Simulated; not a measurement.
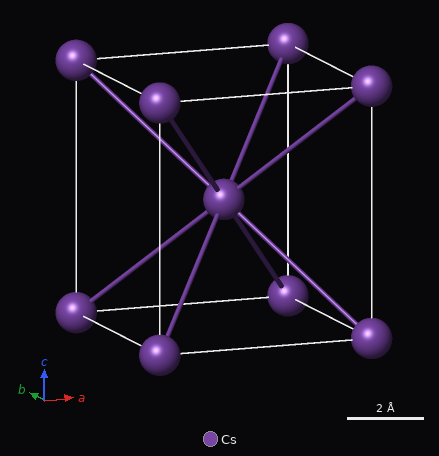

An orthographic ball-and-stick view of the structure, slightly off an axis. The lines enclose the conventional unit cell; boundary atoms appear with their images.

The element is caesium. The space group is I4/mmm (No. 139); the lattice is body-centred tetragonal. The cell holds two atoms. Cs bonds to eight Cs in a distorted cubic arrangement at about 5.5 Å. The bonds build a three-dimensional framework.

Its origin is a measured structure from the Crystallography Open Database. The cell was then strained or its atoms displaced on purpose. An electronic-structure calculation with the program was run on it.

Cost: the PBE single point behind this took 5.9 s on one thread (processor not recorded). The program was a development build.
